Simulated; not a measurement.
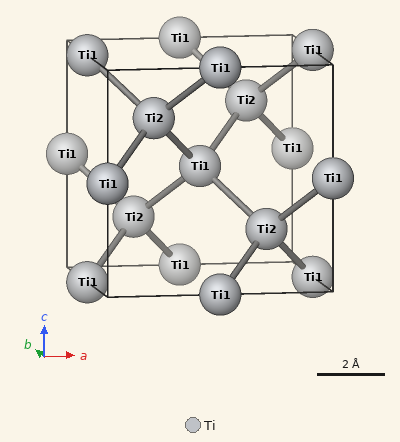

Fig. 1: The input geometry of run 1 (ball-and-stick view of the cell 4 times as large as that of the calculation, set on its symmetry axes, seen slightly off an axis; atoms are numbered from 1 in the order of the input). An atom can appear more than once, as a periodic image.

**From Ti to Ge**

System: Ti (2 atoms in the cell).
Method of run 1: DFT r2SCAN, scalar-relativistic, plane waves, PAW, no spin polarisation.
System of run 2: Ge (2 atoms in the cell).

On run 1: The structure was made by swapping elements on the sites of another compound; it need not be a known phase. On run 2: The structure derives from a Materials Project entry. Text and figures count atoms from 1; the logs count them from 0 in places.

## Input file, run 1
```yaml
crystal:
  lattice:
    - [0.0, 3.4480034714, 3.4480034714]
    - [3.4480034714, 0.0, 3.4480034714]
    - [3.4480034714, 3.4480034714, 0.0]
  atoms:
    - { symbol: Ti, position: [0.5, 0.5, 0.5] }
    - { symbol: Ti, position: [0.75, 0.75, 0.75] }
basis:
  ecutwfc: 500
kpoints:
  mp_grid: { grid: [4, 4, 4] }
hamiltonian:
  xc: r2scan
scf:
  occupations: { method: gaussian, width: 0.1 }
output:
  forces: true
  stress: true
  eigenvalues: true
```

Command:
```bash
dft run input.yaml --threads 1 --pin off --max-ram 2560MiB --backend cpu --events-out ev --progress --plain --runs-dir out
```

Hardware: 1 thread of Intel Xeon @ 2.50GHz (Skylake/Cascade Lake), 189 GiB of memory available, shared host.

## Output, shortened to warnings, some set-up lines, iterations and results (run 1)
```
Basis set: ecut = 500 eV, 2085 PW (Γ), exchange–correlation on 144×144×144 points (64 copies of the dense FFT grid, shifted against one another)
Symmetry: 48 space group operations
k-points: 8 of 64
Initial density: superposition of atomic densities (neutral atoms: chi_scale 0, normalization atom), corrected by the library's trained network
[...]
SCF iter   1: F=—  HF=-5002.315065 eV  |F-HF|=—  |Δ(HF+E_count)|=         —  Δρ=1.29e-2  dr2=1.12e-1  dr2_τ=1.32e-2  ethr=1.77e-3  ⟨swp⟩=4.2  Hψ=605  notcnv=0
SCF iter   2: F=—  HF=-5002.388947 eV  |F-HF|=—  |Δ(HF+E_count)|=   7.39e-2  Δρ=1.55e-2  dr2=1.75e-1  dr2_τ=9.64e-3  ethr=4.65e-4  ⟨swp⟩=2.2  Hψ=306  notcnv=0
SCF iter   3: F=—  HF=-5002.371829 eV  |F-HF|=—  |Δ(HF+E_count)|=   1.71e-2  Δρ=8.47e-3  dr2=1.96e-2  dr2_τ=9.35e-4  ethr=4.65e-4  ⟨swp⟩=2.0  Hψ=189  notcnv=0
SCF iter   4: F=—  HF=-5002.382045 eV  |F-HF|=—  |Δ(HF+E_count)|=   1.02e-2  Δρ=7.41e-3  dr2=1.49e-2  dr2_τ=8.07e-4  ethr=8.17e-5  ⟨swp⟩=1.2  Hψ=132  notcnv=0
SCF iter   5: F=—  HF=-5002.401347 eV  |F-HF|=—  |Δ(HF+E_count)|=   1.93e-2  Δρ=1.40e-3  dr2=1.09e-3  dr2_τ=1.72e-4  ethr=6.22e-5  ⟨swp⟩=3.0  Hψ=252  notcnv=0
SCF iter   6: F=—  HF=-5002.400914 eV  |F-HF|=—  |Δ(HF+E_count)|=   4.32e-4  Δρ=1.16e-3  dr2=3.63e-4  dr2_τ=4.16e-5  ethr=4.54e-6  ⟨swp⟩=2.0  Hψ=213  notcnv=0
SCF iter   7: F=—  HF=-5002.401608 eV  |F-HF|=—  |Δ(HF+E_count)|=   6.94e-4  Δρ=1.82e-4  dr2=1.07e-5  dr2_τ=1.75e-6  ethr=1.51e-6  ⟨swp⟩=2.0  Hψ=215  notcnv=0
SCF iter   8: F=—  HF=-5002.401627 eV  |F-HF|=—  |Δ(HF+E_count)|=   1.84e-5  Δρ=1.20e-4  dr2=4.69e-6  dr2_τ=3.53e-7  ethr=4.46e-8  ⟨swp⟩=2.0  Hψ=167  notcnv=0
SCF iter   9: F=—  HF=-5002.401632 eV  |F-HF|=—  |Δ(HF+E_count)|=   5.22e-6  Δρ=4.76e-5  dr2=7.17e-7  dr2_τ=5.13e-8  ethr=1.95e-8  ⟨swp⟩=2.1  Hψ=175  notcnv=0
SCF iter  10: F=-5002.401633 eV  HF=-5002.401633 eV  |F-HF|=1.37e-9  |Δ(HF+E_count)|=   1.13e-6  Δρ=1.76e-6  dr2=9.18e-10  dr2_τ=8.74e-11  ethr=4.17e-10  ⟨swp⟩=3.6  Hψ=580  …
SCF 1 converged in 10 iterations: F = -5002.401633 eV  dr2 = 9.18e-10
SCF converged after 10 iterations
Free energy (F): -5002.401633 eV
Harris-Foulkes:  -5002.401633 eV  (|F-HF|=1.37e-9)
Internal energy: -5002.334221 eV  (E = F + TS)
E sigma→0 (E₀):  -5002.367927 eV
Entropy (-TS):   -0.067412 eV (-33.706 meV/atom)
Fermi energy:    3.740348 eV
--- Per-component energies (eV) ---
  E_band       = -569.912379
  E_kinetic    = 534.119986
  E_local      = -2763.468511  (includes V_loc(G=0)·N_el)
  E_nonlocal   = 21.262125
  E_hartree    = 1118.209671
  E_xc         = -177.167917
  E_vxc        = -254.006145  (∫ρ·V_xc dr)
  E_paw        = -2115.035436  (= ΣΔE_a)
  E_vpaw       = -362.664616  (= ΣTr[D̂ρ^β])
  E_aug_tail   = 0.000191  (compensation charges beyond the density's cutoff)
  E_vtau       = 18.424968  (kinetic-family band-sum trace: ∫τ·v_τ [+ j·A + Jᵃ·Aᵃ] dr)
  E_ewald      = -1619.747415
  E_core_change = -0.506914  (= ΣΔE_core)
  E_smearing   = -0.067412  (= −TS)
  E_closure    = -0.000000  (closes the sum)
  Σ components = -5002.401633   (vs F -5002.401633, Δ=0.00e0)
--- Forces (eV/Å), atoms counted from 1 ---
  atom   1  Ti     0.00000000     0.00000000    -0.00000000
  atom   2  Ti    -0.00000000     0.00000000     0.00000000
  max |Σ_I F_I| component: 9.25e-18 eV/Å
--- Stress (GPa, compression-positive) ---
       -6.644773       0.000000       0.000000
        0.000000      -6.644773       0.000000
       -0.000000      -0.000000      -6.644773
  P = ⅓ Tr σ = -6.6448 GPa (-66.448 kbar)
```

The input of run 2 differs as follows (lines with − go, lines with + come):
```diff
-    - [0.0, 3.4480034714, 3.4480034714]
-    - [3.4480034714, 0.0, 3.4480034714]
-    - [3.4480034714, 3.4480034714, 0.0]
+    - [0.0, 2.8374271074, 2.8374271074]
+    - [2.8374271074, 0.0, 2.8374271074]
+    - [2.8374271074, 2.8374271074, 0.0]
-    - { symbol: Ti, position: [0.5, 0.5, 0.5] }
-    - { symbol: Ti, position: [0.75, 0.75, 0.75] }
+    - { symbol: Ge, position: [0.5, 0.5, 0.5] }
+    - { symbol: Ge, position: [0.75, 0.75, 0.75] }
-  mp_grid: { grid: [4, 4, 4] }
+  mp_grid: { grid: [6, 6, 6] }
```

Predict how the results change.

The total energies belong to different systems, so their difference says nothing on which is more stable or more accurate. The gap on the mesh goes from 0.01 to 0.36 eV. The pressure goes from −6.64 to −0.12 GPa. The volume per atom goes from 40.99 to 22.84 Å³. The SCF takes 6 iterations against 10. The irreducible k-points go from 8 to 16. The plane waves at Γ go from 2085 to 1211. On the same kind of shared host run 2 took about 0.7 times as long.

## Output, shortened to warnings, some set-up lines, iterations and results (run 2)
```
Basis set: ecut = 500 eV, 1211 PW (Γ), exchange–correlation on 120×120×120 points (64 copies of the dense FFT grid, shifted against one another)
Symmetry: 48 space group operations
k-points: 16 of 216
Initial density: superposition of atomic densities (neutral atoms: chi_scale 0, normalization atom), corrected by the library's trained network
[...]
SCF iter   1: F=—  HF=-8605.764861 eV  |F-HF|=—  |Δ(HF+E_count)|=         —  Δρ=6.71e-3  dr2=6.33e-3  dr2_τ=4.56e-3  ethr=1.77e-3  ⟨swp⟩=5.7  Hψ=1330  notcnv=0
SCF iter   2: F=—  HF=-8605.774611 eV  |F-HF|=—  |Δ(HF+E_count)|=   9.75e-3  Δρ=1.61e-3  dr2=5.27e-4  dr2_τ=2.05e-5  ethr=2.26e-5  ⟨swp⟩=2.0  Hψ=704  notcnv=0
SCF iter   3: F=—  HF=-8605.774668 eV  |F-HF|=—  |Δ(HF+E_count)|=   5.74e-5  Δρ=1.11e-3  dr2=1.66e-4  dr2_τ=2.31e-6  ethr=1.88e-6  ⟨swp⟩=2.0  Hψ=452  notcnv=0
SCF iter   4: F=—  HF=-8605.774731 eV  |F-HF|=—  |Δ(HF+E_count)|=   6.35e-5  Δρ=3.91e-5  dr2=5.05e-7  dr2_τ=1.67e-8  ethr=5.92e-7  ⟨swp⟩=2.4  Hψ=349  notcnv=0
SCF iter   5: F=—  HF=-8605.774731 eV  |F-HF|=—  |Δ(HF+E_count)|=   8.87e-7  Δρ=5.83e-6  dr2=6.25e-9  dr2_τ=2.54e-10  ethr=1.80e-9  ⟨swp⟩=2.0  Hψ=512  notcnv=0
SCF iter   6: F=-8605.774731 eV  HF=-8605.774731 eV  |F-HF|=1.31e-10  |Δ(HF+E_count)|=   9.49e-9  Δρ=7.38e-7  dr2=7.05e-11  dr2_τ=2.18e-11  ethr=2.23e-11  ⟨swp⟩=1.2  Hψ=875  …
SCF 1 converged in 6 iterations: F = -8605.774731 eV  dr2 = 7.05e-11
SCF converged after 6 iterations
Free energy (F): -8605.774731 eV
Harris-Foulkes:  -8605.774731 eV  (|F-HF|=1.31e-10)
Internal energy: -8605.774691 eV  (E = F + TS)
E sigma→0 (E₀):  -8605.774711 eV
Entropy (-TS):   -0.000040 eV (-0.020 meV/atom)
Fermi energy:    8.456285 eV
--- Per-component energies (eV) ---
  E_band       = -320.356915
  E_kinetic    = 222.036143
  E_local      = -4957.479057  (includes V_loc(G=0)·N_el)
  E_nonlocal   = 840.180183
  E_hartree    = 2177.393989
  E_xc         = -138.158720
  E_vxc        = -135.742855  (∫ρ·V_xc dr)
  E_paw        = -4068.507003  (= ΣΔE_a)
  E_vpaw       = -651.753967  (= ΣTr[D̂ρ^β])
  E_aug_tail   = 0.000037  (compensation charges beyond the density's cutoff)
  E_vtau       = 7.614798  (kinetic-family band-sum trace: ∫τ·v_τ [+ j·A + Jᵃ·Aᵃ] dr)
  E_ewald      = -2679.068733
  E_core_change = -2.171532  (= ΣΔE_core)
  E_smearing   = -0.000040  (= −TS)
  E_closure    = 0.000000  (closes the sum)
  Σ components = -8605.774731   (vs F -8605.774731, Δ=0.00e0)
--- Forces (eV/Å), atoms counted from 1 ---
  atom   1  Ge    -0.00000000    -0.00000000     0.00000000
  atom   2  Ge    -0.00000000     0.00000000     0.00000000
  max |Σ_I F_I| component: 3.70e-17 eV/Å
--- Stress (GPa, compression-positive) ---
       -0.115076      -0.000000      -0.000000
       -0.000000      -0.115076       0.000000
        0.000000       0.000000      -0.115076
  P = ⅓ Tr σ = -0.1151 GPa (-1.151 kbar)
```

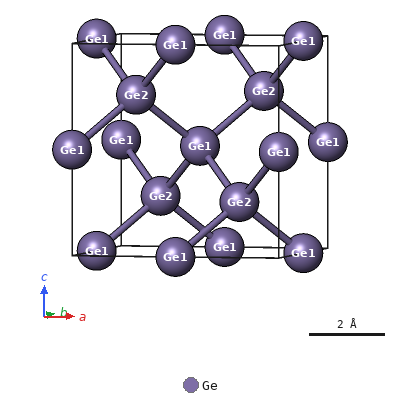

Fig. 2: The input structure of run 2 (ball-and-stick view of the cell 4 times as large as that of the calculation, set on its symmetry axes, seen at an oblique angle; atoms are numbered from 1 in the order of the input). An atom can appear more than once, as a periodic image.

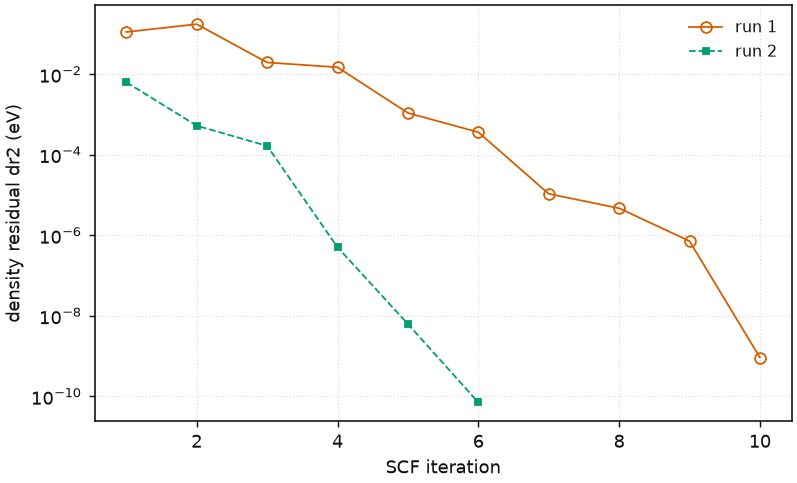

Fig. 3: Convergence of the two runs: density residual dr2 against the SCF iteration. Run 1 takes 10 iterations in all, and run 2 takes 6.

## The two runs side by side

```csv
quantity,run 1,run 2
outcome,converged,converged
free energy per atom (eV),−2501.2008,−4302.8874
"energy per atom, smearing taken to zero (eV)",−2501.1840,−4302.8874
gap on the mesh (eV),0.01,0.36
pressure (GPa),−6.64,−0.12
volume per atom (Å³),40.99,22.84
largest force (eV/Å),0.000,0.000
SCF iterations,10,6
irreducible k-points,8,16
plane waves at Γ,2085,1211
wall time (shared host),6.5 s,4.6 s
```

For run 1: The cell is under a tension of 6.6 GPa at this level, so it is not at its volume of zero pressure.
